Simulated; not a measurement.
System: rocksalt LaSb, space group Fm-3m, 2 atoms in the primitive cell.

```cif
data_structure
_symmetry_space_group_name_H-M 'P 1'
_symmetry_Int_Tables_number 1
_cell_length_a 4.5891
_cell_length_b 4.5891
_cell_length_c 4.5891
_cell_angle_alpha 60.000
_cell_angle_beta 60.000
_cell_angle_gamma 60.000
_cell_volume 68.34
loop_
_atom_site_label
_atom_site_type_symbol
_atom_site_fract_x
_atom_site_fract_y
_atom_site_fract_z
_atom_site_occupancy
La1 La 0.00000 0.00000 0.00000 1
Sb1 Sb 0.50000 0.50000 0.50000 1
```

Level of theory: PBEsol, built-in PAW, no spin polarisation, no spin-orbit coupling, 7×7×7 k mesh, 420 eV cutoff, Fermi-Dirac smearing of 0.05 eV.

Predict the main features of the band structure. The path is Γ–X–W–K–Γ–L–U–W–L–K|U–X.

A metal: 4 bands cross the Fermi level along this path. Bands cross the Fermi level on Γ–X, X–W, K–Γ, Γ–L and U–X, and not on W–K, L–U, U–W, W–L and L–K. At W the nearest levels lie 1.32 eV below and 1.76 eV above the Fermi level.

Spin-orbit coupling is left out, which matters for La and Sb. The PAW data sets were made with another functional.

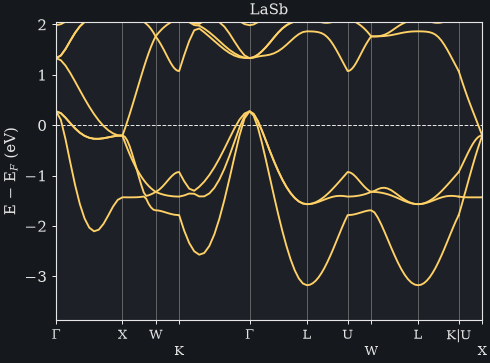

Band structure. Energies are counted from the Fermi level.

Time and hardware: the PBEsol band structure behind this (2 atoms in its input) needed 4.3 s on 2 threads of AMD EPYC 7R13 (Zen 3), with a peak memory of 0.42 GiB. The command was `dft run input.yaml --threads 2 --pin off --max-ram 5632MiB --backend cpu --events-out ev --progress --plain --runs-dir out`. The host was shared with other jobs. The program was a development build.
